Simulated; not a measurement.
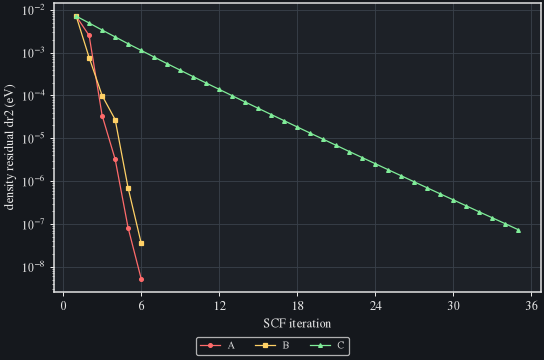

Several SCF runs on one cell, each with SCF settings of its own.
- system: Pa (I4/mmm, 1 atom in the cell)
- method: unnamed code, DFT, PBE, PAW, plane waves, scalar-relativistic; cutoff 420 eV, 12×12×11 k-mesh, Fermi–Dirac smearing of 0.1 eV
All start from atomic densities corrected by a trained network.

A: default SCF settings
B: Anderson, beta 0.8, backtracking line search
C: linear mixing, beta 0.2, Kerker

Which runs converged, and in how many iterations?

Answer. Run A converged in 6 iterations. Run B converged in 6 iterations. Run C converged in 35 iterations.

The converged runs agree in energy within 1 meV per atom.

Time and hardware: 3 timed runs behind this took 7.3 to 19 s of wall time each, on 2 threads of Arm Neoverse N1. The hosts were shared with other jobs. The program was a development build.
